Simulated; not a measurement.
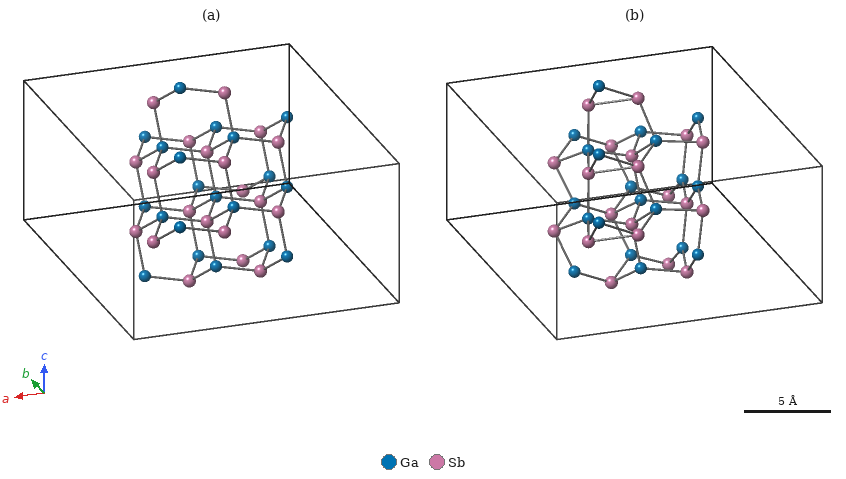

The structure of a wire of composition GaSb before (left) and after (right) a relaxation, at one scale.

A ball-and-stick model of the 2 repeat of the cell, with the vacuum cut short, seen from a free direction.

Case: wire along [1 1 0], 16 atoms a period.

Computed with DFT PBE, scalar-relativistic, plane waves, PAW.

The input:
```yaml
crystal:
  lattice:
    - [17.8, 0.0, 0.0]
    - [0.0, 20.2, 0.0]
    - [0.0, 0.0, 4.3938492984]
  atoms:
    - { symbol: Ga, position: [0.5, 0.7691639163, 0.0], spin: 0.3 }
    - { symbol: Ga, position: [0.5, 0.461548012, 0.0], spin: 0.3 }
    - { symbol: Sb, position: [0.5, 0.538451988, 0.5], spin: 0.3 }
    - { symbol: Sb, position: [0.5, 0.2308360837, 0.5], spin: 0.3 }
    - { symbol: Ga, position: [0.3765772669, 0.6153559641, 0.5], spin: 0.3 }
    - { symbol: Ga, position: [0.3765772669, 0.3077400598, 0.5], spin: 0.3 }
    - { symbol: Sb, position: [0.6234227331, 0.6922599402, 0.0], spin: 0.3 }
    - { symbol: Sb, position: [0.6234227331, 0.3846440359, 0.0], spin: 0.3 }
    - { symbol: Ga, position: [0.6234227331, 0.6153559641, 0.5], spin: 0.3 }
    - { symbol: Ga, position: [0.6234227331, 0.3077400598, 0.5], spin: 0.3 }
    - { symbol: Sb, position: [0.3765772669, 0.6922599402, 0.0], spin: 0.3 }
    - { symbol: Sb, position: [0.3765772669, 0.3846440359, 0.0], spin: 0.3 }
    - { symbol: Ga, position: [0.2531545338, 0.461548012, 0.0], spin: 0.3 }
    - { symbol: Ga, position: [0.7468454662, 0.461548012, 0.0], spin: 0.3 }
    - { symbol: Sb, position: [0.2531545338, 0.538451988, 0.5], spin: 0.3 }
    - { symbol: Sb, position: [0.7468454662, 0.538451988, 0.5], spin: 0.3 }
basis:
  ecutwfc: 420
kpoints:
  mp_grid: { grid: [1, 1, 12] }
hamiltonian:
  xc: pbe
scf:
  occupations: { method: gaussian, width: 0.05 }
  lower_state_search: "off"
output:
  forces: true
  stress: true
  eigenvalues: true
  populations: true
  write_density: true
  write_potential: true
  elf: true
  volumetric_format: npy
magnetization:
  spin_polarized: true
relax:
  adjacent_minimum: "off"
  f_tol: 0.02
  max_steps: 45
  cell: { fix: [a, b, alpha, beta, gamma], stress_tol: 0.03 }
```

Launched with:
```bash
dft run input.yaml --threads 4 --pin off --max-ram 11264MiB --backend cpu --events-out ev --progress --plain --runs-dir out
```

What changed between the two?

Answer. The run was cut off at its time limit before the relaxation converged, so the last structure is only a point on the way. The largest moves relative to the structure's centre, 0.76 Å, are those of Ga13 and Ga14. By element the largest moves are Ga 0.76 Å, Sb 0.70 Å. Along the periodic axis the drawn cell goes c 8.788 → 8.620 Å (−1.9 %). Near-neighbour distances that change, for instance: Sb7–Sb11 4.394 → 3.061 Å, Ga1–Sb11 2.691 → 2.913 Å, Sb4–Ga10 2.691 → 2.582 Å, Ga2–Sb12 2.691 → 2.745 Å. Bond angles that change, for instance: Sb7–Ga1–Sb11 109.5° → 63.4°, Ga6–Sb4–Ga10 109.5° → 75.8°, Ga9–Sb16–Ga14 109.5° → 86.1°. After 8 geometry steps the energy has fallen by 2.919 eV per cell of the calculation. The largest force component goes from 0.96 to 0.35 eV/Å. The program noted that the starting moments weren't kept. Cost: 39 min on 4 threads of Intel(R) Xeon(R) Platinum 8259CL CPU @ 2.50GHz (Skylake/Cascade Lake) (shared host), peak memory 5.3 GiB.
